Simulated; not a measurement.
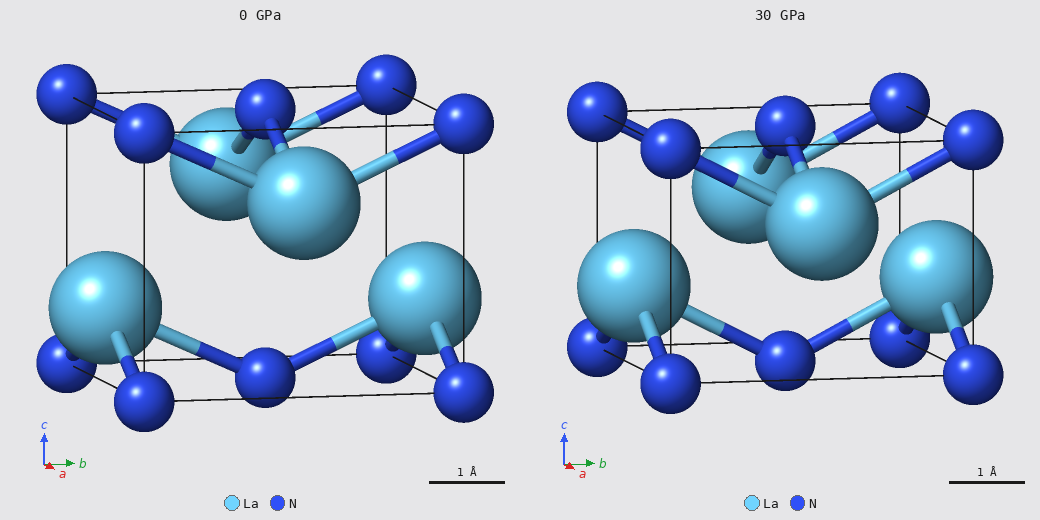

LaN, space group P4/nmm (No. 129), relaxed (cell and atoms) under a series of hydrostatic pressures; the conventional cell is drawn at the lowest and the highest, to one scale (sticks follow a distance rule). The start was a structure listed in the Materials Project. It needn't be the stable form of this composition.

Alike in all runs: unnamed code; functional PBEsol; potentials built-in PAW; cutoff 420 eV; k mesh 6 × 6 × 7 on the run's cell of 4 atoms; occupations fermi-dirac, width 0.05 eV; no spin polarisation; no spin-orbit coupling.

```tsv
pressure (GPa)	volume (Å³/atom)	a (Å)	c (Å)
0.0	17.404	4.390	3.613
2.0	16.860	4.364	3.541
5.0	16.236	4.332	3.461
10.0	?	?	?
20.0	14.406	4.214	3.245
30.0	13.646	4.157	3.159
```

What equation of state do the given rows imply, and what volume does it predict for the missing row?

The fit gives V0 = 17.38 Å³/atom, B0 = 61 GPa and B0′ = 6.0, which puts the volume at 10.0 GPa at 15.47 Å³/atom. The run gave volume 15.467 Å³/atom; a 4.286 Å; c 3.368 Å.

Which axis yields most up to 30 GPa?

The c axis: a −5.3 %, c −12.6 %, against −21.6 % in volume.

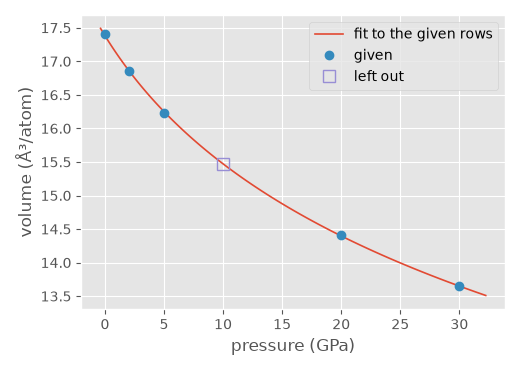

Volume against pressure, with the fit. The structure was kept in its own symmetry, so a change to another phase within this range wouldn't be seen. The gaps aren't listed, since this mesh can miss the band edges.

Caveat: the plane-wave basis is chosen anew once the cell has moved, so the energies of steps on either side of that aren't comparable.

Run times: 6 timed runs behind this (PBEsol cell relaxation; inputs of 4 atoms) took 57 to 85 s of wall time each (median 68 s), on one thread of Intel Xeon at 2.3 GHz. Launch command: `dft run input.yaml --threads 1 --pin off --max-ram 3584MiB --backend cpu --events-out ev --progress --plain --runs-dir out`. The hosts were shared with other jobs. The program was a development build.
